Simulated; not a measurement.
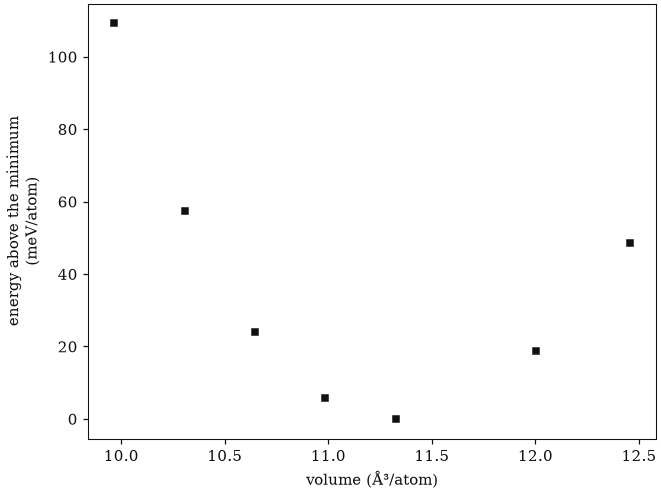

Plotted: energy above the minimum against volume for Cu, space group P6_3/mmc (No. 194).

Cell as given: a = 2.521 Å, b = 2.521 Å, c = 4.117 Å, α = 90.00°, β = 90.00°, γ = 120.00°; 2 atoms.

Calculation: third-order Birch-Murnaghan fit to density functional energies at scaled volumes of the given relaxed cell, shape and atoms relaxed at each volume (as far as symmetry leaves them free); energies count from the fitted minimum; plane waves with PAW datasets, Γ-centred k mesh. Level: PBEsol, no spin polarisation.

- wave cutoff: 420 eV
- k mesh: 18×18×10
- occupations: Gaussian
- smearing width: 0.1 eV

The point at volume 11.665 Å³/atom is left out of the plot. What does the calculation give there?

```
volume (Å³/atom)  energy above the minimum (meV/atom)
          11.665                                  5.0
```

Timing: 8 of the runs behind this (inputs of 2 atoms) needed 5.7 to 31 s of wall time each (median 6.3 s), on one thread of Intel Xeon 6975P-C (Granite Rapids) or Intel Xeon Platinum 8259CL (Skylake/Cascade Lake). The hosts were shared, so the times are rough. The program was a development build.
